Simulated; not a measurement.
System: substitution (removed Ga, added Ti) in GaP.

Structure:
```
CELL_PARAMETERS angstrom
0.00000 2.69570 2.69570
2.69570 0.00000 2.69570
2.69570 2.69570 0.00000
ATOMIC_POSITIONS crystal
Ga 0.00000 0.00000 0.00000
P 0.75000 0.75000 0.75000
```

Calculation: charge states of a point defect in a periodic supercell, each relaxed, energies over the elements' standard states with the Fermi level at the host's valence band top, point-charge and potential alignment terms added, no band filling term, levels over that top; plane waves with PAW datasets; energies extrapolated to zero smearing. Level: LDA, allowed.

| setting | value |
| --- | --- |
| host atoms in supercell | 32 |
| wave cutoff | 420 eV |
| k mesh | 2×2×2 |
| occupations | Gaussian |
| smearing width | 0.01 eV |
| k shift | (0.5, 0.5, 0.5) (mesh steps) |
| start displacement | 0.06 Å |
| defect kind | substitution |
| removed element | Ga |
| added element | Ti |
| defect place | (0, 0, 0) (fraction of the host cell vector) |
| host gap | 1.382 eV |
| static dielectric xx yy zz | (12.49, 12.49, 12.49) |

What does the calculation give for the formation energy of each charge state against the Fermi level?

The stable charge changes at 0.42 eV (+1/0) and 1.23 eV (0/−1) above the valence band top. Of the charges run, the lowest is +1 at the valence band top, 0 at mid-gap and −1 at the conduction band bottom, 1.38 eV higher. With the Fermi level at mid-gap the formation energy is 0.8 eV against the elements' standard states.

| charge | formation energy with the Fermi level at the valence band top (eV) |
| --- | --- |
| +1 | 0.36 |
| 0 | 0.78 |
| −1 | 2.01 |

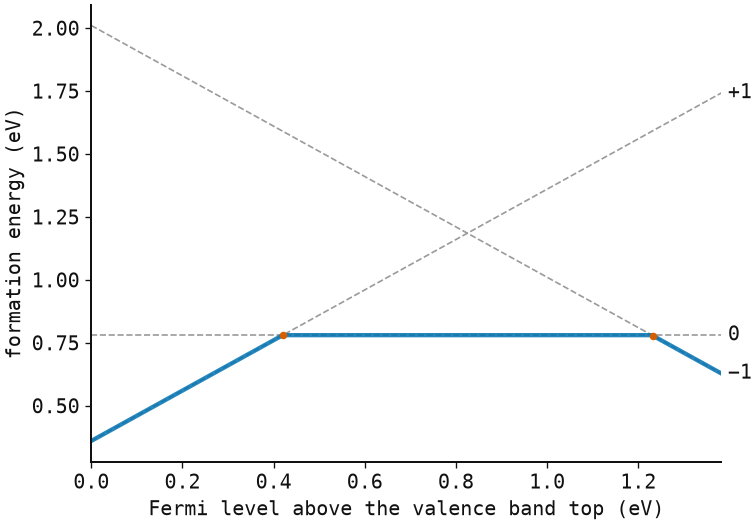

The thick line follows the lowest charge state; the axis spans the host's computed gap.

Keep in mind: a crossing between the sampled k points may be missed; charged cell in a neutralising background; coarse k mesh; narrow smearing for a metal; potential alignment in doubt; random start near the defect, other minima possible; small supercell; starting moments lost.

Wall time of the runs with 32 atoms in the input: LDA single point, 12 s; LDA relaxation (3 runs), 4.4 to 4.6 min each. They ran on 4 threads of Intel Xeon at 2.7 GHz. Launch command: `dft run input.yaml --threads 4 --pin off --max-ram 8192MiB --backend cpu --events-out ev --progress --plain --runs-dir out`. Each time covers all that its run computed. The machines were shared with other jobs. The program was a development build.
